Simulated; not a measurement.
## Run report: Mg8CuO8, geometry relaxation (part 2 of 2)

Mg8CuO8 (defect cell, 17 atoms in the cell); DFT PBE, scalar-relativistic, plane waves, PAW, PAW set soft_1, spin-polarised; cutoff 420 eV, 2×2×2 k-mesh, Gaussian smearing of 0.05 eV, collinear spins. The structure derives from an entry of the Crystallography Open Database. It belongs to a series of runs on one base structure; here: end point A relaxed.

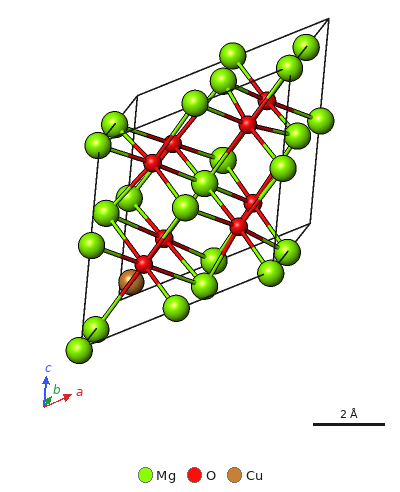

Fig. 1: The geometry at step 4 of the log (ball-and-stick view of the cell of the calculation, seen slightly off an axis).

Output, continued:
```
  k-point 1 ↑: bands = ["-100.9069", "-64.0379", "-64.0245", "-64.0244", "-64.0238", "-63.4550", "-63.4516", "-63.4503", "-63.4500", "-58.3418", "-58.3414", "-58.3409", "-30.9391", "-30.8539", "-30.8502", "-30.8501", "-30.7738", "-30.7738", "-30.7673", "-30.7653", "-30.7653", "-30.7382", "-30.7381", "-30.7358", "-30.2404", "-30.2284", "-30.2270", "-30.2230", "-30.2168", "-30.2161", "-30.2127", "-30.2117", "-30.2063", "-30.2050", "-30.1918", "-30.1904", "-8.2907", "-8.0342", "-7.6694", "-7.6688", "-7.3725", "-7.0009", "-6.9064", "-6.9056", "4.2371", "4.5619", "4.7421", "4.7423", "4.8570", "4.8575", "5.5001", "5.6336", "6.1348", "6.3370", "6.3376", "6.5903", "6.6234", "6.6246", "6.8997", "6.8999", "7.1817", "7.1818", "7.2044", "7.6848", "7.6857", "7.9748", "7.9753", "8.0200", "9.3451", "9.3551", "9.3551", "9.9530", "9.9535", "14.1276", "14.7324", "16.4926", "17.0628", "17.0670", "17.3722", "17.7228", "17.7237", "18.7476", "19.0019", "19.0033", "19.3859", "19.7743", "19.7758", "20.4872", "20.8528", "21.0609", "21.1051"]
  k-point 2 ↑: bands = ["-100.9069", "-64.0379", "-64.0245", "-64.0245", "-64.0237", "-63.4548", "-63.4519", "-63.4508", "-63.4494", "-58.3418", "-58.3414", "-58.3409", "-30.9391", "-30.8538", "-30.8502", "-30.8501", "-30.7738", "-30.7738", "-30.7673", "-30.7653", "-30.7653", "-30.7382", "-30.7381", "-30.7358", "-30.2399", "-30.2281", "-30.2263", "-30.2229", "-30.2175", "-30.2171", "-30.2131", "-30.2115", "-30.2076", "-30.2045", "-30.1914", "-30.1897", "-8.2905", "-8.0347", "-7.6692", "-7.6685", "-7.3727", "-7.0005", "-6.9067", "-6.9058", "4.2373", "4.5621", "4.7422", "4.7426", "4.8566", "4.8573", "5.5001", "5.6332", "6.1345", "6.3369", "6.3376", "6.5901", "6.6228", "6.6242", "6.9000", "6.9001", "7.1823", "7.1823", "7.2046", "7.6847", "7.6857", "7.9751", "7.9758", "8.0197", "9.3454", "9.3550", "9.3550", "9.9525", "9.9531", "14.1281", "14.7330", "16.4921", "17.0619", "17.0668", "17.3733", "17.7233", "17.7243", "18.7468", "18.9999", "19.0016", "19.3869", "19.7752", "19.7770", "20.4869", "20.8519", "21.0589", "21.1060"]
  k-point 7 ↓: bands = ["-100.9131", "-64.0335", "-64.0201", "-64.0201", "-64.0194", "-63.4528", "-63.4518", "-63.4489", "-63.4481", "-58.3464", "-58.3461", "-58.3456", "-30.9317", "-30.8469", "-30.8432", "-30.8432", "-30.7699", "-30.7699", "-30.7629", "-30.7609", "-30.7608", "-30.7343", "-30.7343", "-30.7318", "-30.2376", "-30.2252", "-30.2246", "-30.2207", "-30.2172", "-30.2171", "-30.2109", "-30.2102", "-30.2078", "-30.2022", "-30.1887", "-30.1880", "-8.2795", "-8.0193", "-7.6594", "-7.6590", "-7.3470", "-6.9673", "-6.8740", "-6.8736", "4.2430", "4.6150", "4.7596", "4.7598", "4.8794", "4.8797", "5.5285", "5.6464", "6.1514", "6.3485", "6.3488", "6.6252", "6.6517", "6.6523", "6.9210", "6.9211", "7.1950", "7.1951", "7.2150", "7.7026", "7.7030", "7.9927", "7.9931", "8.0382", "9.3674", "9.3675", "9.3683", "9.9801", "9.9805", "14.2147", "14.7600", "16.5274", "17.1355", "17.1376", "17.4131", "17.7547", "17.7551", "18.7754", "19.0332", "19.0339", "19.4317", "19.8117", "19.8124", "20.5128", "20.8781", "21.0906", "21.1359"]
--- Relaxed structure (6 steps of the walk, 6 accepted, 0 SCFs on fresh bases) ---
  F+E_penalty+E_count = -26568.23867700 eV   max|allowed force component| = 2.524e-2 eV/Å
  atoms:
    - { symbol: Mg, position: [-0.016114235671916586, 0.04911489435559453, -0.016023764238743344] }
    - { symbol: O, position: [0.26025937686283773, 0.21986451804836232, 0.260339453747658] }
    - { symbol: Mg, position: [0.006270011573608243, -0.002025512234699649, 0.4983270209341425] }
    - { symbol: O, position: [0.25002617706191904, 0.250060875473789, 0.7504416782344692] }
    - { symbol: Mg, position: [-0.01606781853938305, 0.48365044500488064, -0.015974691039607136] }
    - { symbol: O, position: [0.2603318483686801, 0.7600995223200688, 0.26041048517350607] }
    - { symbol: Mg, position: [-0.016163619445606403, 0.4835663355251626, 0.5496133385337624] }
    - { symbol: O, position: [0.26021135736988615, 0.7599696770438571, 0.7203439627447449] }
    - { symbol: Mg, position: [0.4982423178556108, -0.0020221600734978418, 0.006348979150081341] }
    - { symbol: O, position: [0.7503487176960184, 0.2500636920160801, 0.2501117546397785] }
    - { symbol: Mg, position: [0.4982087212728746, -0.0020486654335621357, 0.49829512906793294] }
    - { symbol: O, position: [0.7503246881458754, 0.2500329915405497, 0.7504214733065391] }
    - { symbol: Mg, position: [0.5494872968759165, 0.4835787024333785, -0.016061001656203167] }
    - { symbol: O, position: [0.7202231447205598, 0.7599825172959886, 0.26030410821864836] }
    - { symbol: Mg, position: [0.49822767746004915, 0.5060334924458032, 0.4983156218182928] }
    - { symbol: O, position: [0.7503397375332376, 0.749767745181731, 0.7504354122398252] }
    - { symbol: Cu, position: [0.12535910085983332, 0.6249536290565143, 0.12549753912517297] }
```

Trajectory as extended XYZ (Å, eV, eV/Å), 6 frames, from step=1 to step=6:
```
17
Lattice="0.0000 4.3050 4.3050 4.3050 0.0000 4.3050 4.3050 4.3050 0.0000" Properties=species:S:1:pos:R:3:forces:R:3 step=1 energy=-26563.17292
Mg    0.0000    0.0000    0.0000    4.9226  -5.2830   4.9577
O     2.1525    2.1525    2.1525   -1.7960   1.6944  -1.7865
Mg    2.1525    2.1525    0.0000    0.2660  -0.2184  -0.2356
O     4.3050    4.3050    2.1525    0.0063  -0.0131  -0.0101
Mg    2.1525    0.0000    2.1525   -4.3435  -4.4335  -4.3137
O     4.3050    2.1525    4.3050    2.2249   2.1840   2.2383
Mg    4.3050    2.1525    2.1525    5.5388   5.4206  -5.7837
O     6.4575    4.3050    4.3050   -1.5339  -1.5571   1.4833
Mg    0.0000    2.1525    2.1525   -0.2351  -0.2221   0.2653
O     2.1525    4.3050    4.3050   -0.0102  -0.0124   0.0064
Mg    2.1525    4.3050    2.1525    0.2284   0.2422   0.2241
O     4.3050    6.4575    4.3050    0.0113   0.0090   0.0121
Mg    2.1525    2.1525    4.3050   -5.6526   5.2613   5.4144
O     4.3050    4.3050    6.4575    1.5330  -1.6191  -1.5864
Mg    4.3050    4.3050    4.3050   -0.2199   0.2682  -0.2240
O     6.4575    6.4575    6.4575   -0.0128   0.0059  -0.0120
Cu    3.2537    1.1221    3.2466   -0.9272  -1.7270  -0.6495
17
Lattice="0.0000 4.3050 4.3050 4.3050 0.0000 4.3050 4.3050 4.3050 0.0000" Properties=species:S:1:pos:R:3:forces:R:3 step=2 energy=-26566.86060
Mg    0.0767   -0.0824    0.0772    2.0042  -2.1212   2.0158
O     2.1324    2.1709    2.1325   -1.3208   1.2621  -1.3152
Mg    2.1621    2.1459   -0.0077   -0.2235   0.1732   0.1925
O     4.2857    4.3253    2.1725    0.2937  -0.3095  -0.3032
Mg    2.0769   -0.0772    2.0774   -1.6870  -1.7142  -1.6778
O     4.3276    2.1745    4.3278    1.5919   1.5676   1.6000
Mg    4.3849    2.2306    2.0689    2.3061   2.2654  -2.3888
O     6.4397    4.2868    4.3219   -1.1495  -1.1627   1.1214
Mg   -0.0077    2.1456    2.1621    0.1925   0.1780  -0.2235
O     2.1724    4.3251    4.2857   -0.3034  -0.3082   0.2939
Mg    2.1595    4.3128    2.1593   -0.1778  -0.1923  -0.1730
O     4.2838    6.4366    4.2837    0.3063   0.3017   0.3078
Mg    2.0692    2.2298    4.3846   -2.3186   2.1868   2.2390
O     4.3223    4.2862    6.4393    1.1551  -1.2038  -1.1850
Mg    4.2984    4.3146    4.2981    0.1732  -0.2234   0.1780
O     6.4781    6.4379    6.4780   -0.3089   0.2932  -0.3074
Cu    3.2519    1.1190    3.2453   -0.5332  -0.9924  -0.3744
17
Lattice="0.0000 4.3050 4.3050 4.3050 0.0000 4.3050 4.3050 4.3050 0.0000" Properties=species:S:1:pos:R:3:forces:R:3 step=3 energy=-26568.11629
Mg    0.1456   -0.1480    0.1458   -0.1961   0.1658  -0.1922
O     2.0958    2.2066    2.0960   -0.5751   0.5547  -0.5725
Mg    2.1426    2.1631    0.0105   -0.1693   0.1573   0.1611
O     4.3098    4.3001    2.1478   -0.1288   0.1519   0.1409
Mg    2.0118   -0.1415    2.0120    0.3079   0.3012   0.3106
O     4.3670    2.2137    4.3672    0.6605   0.6526   0.6635
Mg    4.4547    2.3018    2.0015   -0.0935  -0.1063   0.0724
O     6.4057    4.2526    4.3553   -0.5200  -0.5267   0.5100
Mg    0.0103    2.1629    2.1427    0.1616   0.1588  -0.1694
O     2.1475    4.2999    4.3100    0.1425   0.1507  -0.1300
Mg    2.1404    4.2934    2.1403   -0.1543  -0.1593  -0.1528
O     4.3083    6.4607    4.3084   -0.1434  -0.1369  -0.1459
Mg    2.0023    2.3008    4.4539    0.0969  -0.1333  -0.1167
O     4.3563    4.2513    6.4046    0.5204  -0.5399  -0.5306
Mg    4.3162    4.2949    4.3161    0.1553  -0.1696   0.1564
O     6.4533    6.4616    6.4534    0.1477  -0.1264   0.1449
Cu    3.2461    1.1084    3.2411   -0.2123  -0.3943  -0.1498
17
Lattice="0.0000 4.3050 4.3050 4.3050 0.0000 4.3050 4.3050 4.3050 0.0000" Properties=species:S:1:pos:R:3:forces:R:3 step=4 energy=-26568.22930
Mg    0.1435   -0.1478    0.1439   -0.0867   0.1138  -0.0892
O     2.0720    2.2291    2.0724   -0.1044   0.1200  -0.1056
Mg    2.1322    2.1730    0.0206    0.0214  -0.0465  -0.0373
O     4.3029    4.3102    2.1564    0.0470  -0.0537  -0.0507
Mg    2.0161   -0.1376    2.0165    0.1323   0.1413   0.1293
O     4.3906    2.2368    4.3910    0.1484   0.1527   0.1470
Mg    4.4553    2.3017    1.9997   -0.0671  -0.0603   0.0821
O     6.3822    4.2286    4.3781   -0.0868  -0.0832   0.0964
Mg    0.0205    2.1729    2.1323   -0.0380  -0.0449   0.0224
O     2.1562    4.3097    4.3031   -0.0503  -0.0525   0.0465
Mg    2.1310    4.2836    2.1310    0.0380   0.0299   0.0406
O     4.2986    6.4521    4.2983    0.0535   0.0516   0.0542
Mg    2.0010    2.3000    4.4539    0.0901  -0.0653  -0.0745
O     4.3790    4.2273    6.3813    0.1019  -0.0873  -0.0921
Mg    4.3259    4.2844    4.3259   -0.0447   0.0183  -0.0424
O     6.4632    6.4548    6.4629   -0.0545   0.0481  -0.0537
Cu    3.2434    1.1031    3.2393   -0.1000  -0.1818  -0.0731
17
Lattice="0.0000 4.3050 4.3050 4.3050 0.0000 4.3050 4.3050 4.3050 0.0000" Properties=species:S:1:pos:R:3:forces:R:3 step=5 energy=-26568.23868
Mg    0.1425   -0.1384    0.1421    0.0242  -0.0245   0.0242
O     2.0673    2.2412    2.0669    0.0247  -0.0233   0.0246
Mg    2.1366    2.1723    0.0183   -0.0173   0.0181   0.0177
O     4.3072    4.3070    2.1529   -0.0214   0.0207   0.0210
Mg    2.0133   -0.1379    2.0129   -0.0251  -0.0251  -0.0250
O     4.3933    2.2418    4.3930   -0.0251  -0.0247  -0.0253
Mg    4.4478    2.2965    2.0122    0.0237   0.0237  -0.0240
O     6.3727    4.2213    4.3919    0.0239   0.0243  -0.0231
Mg    0.0186    2.1723    2.1362    0.0178   0.0181  -0.0174
O     2.1533    4.3070    4.3068    0.0211   0.0209  -0.0215
Mg    2.1363    4.2899    2.1360   -0.0171  -0.0168  -0.0172
O     4.3070    6.4607    4.3065   -0.0200  -0.0203  -0.0200
Mg    2.0127    2.2964    4.4473   -0.0241   0.0238   0.0238
O     4.3923    4.2212    6.3723   -0.0231   0.0244   0.0240
Mg    4.3237    4.2901    4.3233    0.0178  -0.0170   0.0177
O     6.4584    6.4608    6.4580    0.0204  -0.0213   0.0205
Cu    3.2307    1.0799    3.2301   -0.0003  -0.0011   0.0000
17
Lattice="0.0000 4.3050 4.3050 4.3050 0.0000 4.3050 4.3050 4.3050 0.0000" Properties=species:S:1:pos:R:3:forces:R:3 step=6 energy=-26568.23868
Mg    0.1425   -0.1384    0.1421    0.0242  -0.0245   0.0242
O     2.0673    2.2412    2.0669    0.0247  -0.0233   0.0246
Mg    2.1366    2.1723    0.0183   -0.0173   0.0181   0.0177
O     4.3072    4.3070    2.1529   -0.0214   0.0207   0.0210
Mg    2.0133   -0.1379    2.0129   -0.0251  -0.0251  -0.0250
O     4.3933    2.2418    4.3930   -0.0251  -0.0247  -0.0252
Mg    4.4478    2.2965    2.0122    0.0237   0.0238  -0.0240
O     6.3727    4.2213    4.3919    0.0239   0.0243  -0.0231
Mg    0.0186    2.1723    2.1362    0.0178   0.0181  -0.0174
O     2.1533    4.3070    4.3068    0.0211   0.0209  -0.0215
Mg    2.1363    4.2899    2.1360   -0.0171  -0.0168  -0.0172
O     4.3070    6.4607    4.3065   -0.0200  -0.0203  -0.0200
Mg    2.0127    2.2964    4.4473   -0.0241   0.0239   0.0238
O     4.3923    4.2212    6.3723   -0.0232   0.0245   0.0240
Mg    4.3237    4.2901    4.3233    0.0178  -0.0170   0.0177
O     6.4584    6.4608    6.4580    0.0204  -0.0213   0.0205
Cu    3.2307    1.0799    3.2301   -0.0003  -0.0010   0.0000
```

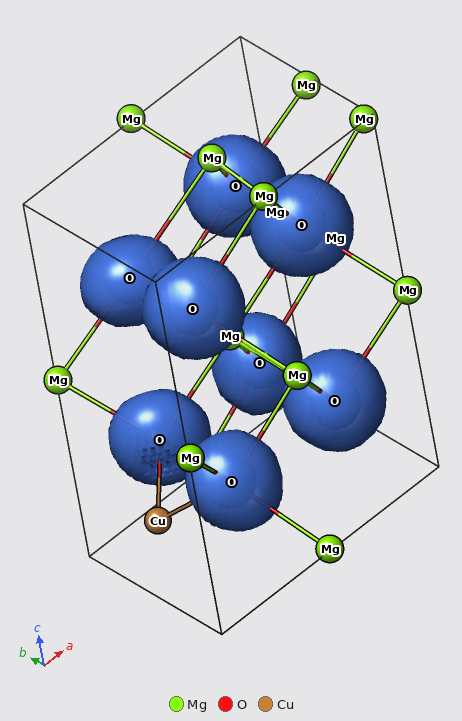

Fig. 2: Isosurface of the electron localisation function at 0.75 (blue), seen slightly off an axis. Only the valence region is drawn (cores and ρ < 0.01 e/Å³ removed). Sticks mark near contacts. The outline is the calculation cell. Along the contacts the grid gives the following. Cu–O (2.01 Å): the ELF is about 0.15 at the midpoint (a polar contact without a shared pair, in a metal). Mg–O (2.02 Å): the ELF is about 0.35 at the midpoint; no shared pair; the contact is polar. The fields are those of the smooth PAW valence density.

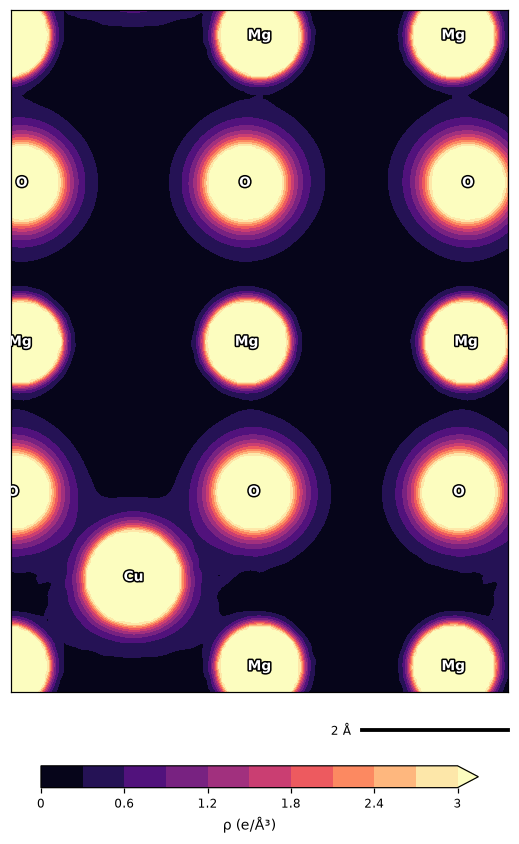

Fig. 3: Valence pseudo-density on the (101̄) plane of the calculation cell. Atoms in the plane: Mg, O and Cu. Cu–O (2.01 Å): ρ at the midpoint is about 0.56 e/Å³. Mg–O (2.02 Å): the density is about 0.41 e/Å³ at the midpoint. Mg–O (2.17 Å): the density is about 0.28 e/Å³ at the midpoint. Away from the nuclei the density in this plane falls to 0.04 e/Å³ at its lowest.

This output came from the following input.

Input:
```yaml
crystal:
  lattice:
    - [0.0, 4.305, 4.305]
    - [4.305, 0.0, 4.305]
    - [4.305, 4.305, 0.0]
  atoms:
    - { symbol: Mg, position: [0.0, 0.0, 0.0] }
    - { symbol: O, position: [0.25, 0.25, 0.25] }
    - { symbol: Mg, position: [0.0, 0.0, 0.5] }
    - { symbol: O, position: [0.25, 0.25, 0.75] }
    - { symbol: Mg, position: [0.0, 0.5, 0.0] }
    - { symbol: O, position: [0.25, 0.75, 0.25] }
    - { symbol: Mg, position: [0.0, 0.5, 0.5] }
    - { symbol: O, position: [0.25, 0.75, 0.75] }
    - { symbol: Mg, position: [0.5, 0.0, 0.0] }
    - { symbol: O, position: [0.75, 0.25, 0.25] }
    - { symbol: Mg, position: [0.5, 0.0, 0.5] }
    - { symbol: O, position: [0.75, 0.25, 0.75] }
    - { symbol: Mg, position: [0.5, 0.5, 0.0] }
    - { symbol: O, position: [0.75, 0.75, 0.25] }
    - { symbol: Mg, position: [0.5, 0.5, 0.5] }
    - { symbol: O, position: [0.75, 0.75, 0.75] }
    - { symbol: Cu, position: [0.1295145, 0.6246427, 0.1311465], spin: 1.0 }
magnetization:
  spin_polarized: true
basis:
  ecutwfc: 420.0
kpoints:
  mp_grid: { grid: [2, 2, 2] }
hamiltonian:
  xc: pbe
  pseudopotentials: { kind: paw, paw: { folder: soft_1 } }
scf:
  occupations: { method: gaussian, width: 0.05 }
  lower_state_search: "off"
relax:
  f_tol: 0.03
  max_steps: 60
  adjacent_minimum: "off"
output:
  write_density: true
  write_potential: true
  elf: true
  volumetric_format: npy
```

Run as:
```bash
dft run input.yaml --threads 2 --pin off --max-ram 5120MiB --backend cpu --events-out ev --progress --plain --runs-dir out
```

Key numbers:

- outcome: converged
- electrons treated: 147
- free energy: −26568.2387 eV
- Fermi energy: 14.215 eV
- net moment of the cell: 0.24 μB
- integrated absolute moment: 0.26 μB
- final volume: 159.57 Å³
- largest force (length of the vector) at the end: 0.043 eV/Å
- hardware: 2 threads of Intel Xeon @ 2.50GHz (Skylake/Cascade Lake), 32 GiB of memory available, shared host
- wall time: 62 s (CPU time 1.9 min)
- peak memory: 0.67 GiB

The k-point mesh may be coarse for a cell of this size, so the results may not be converged.
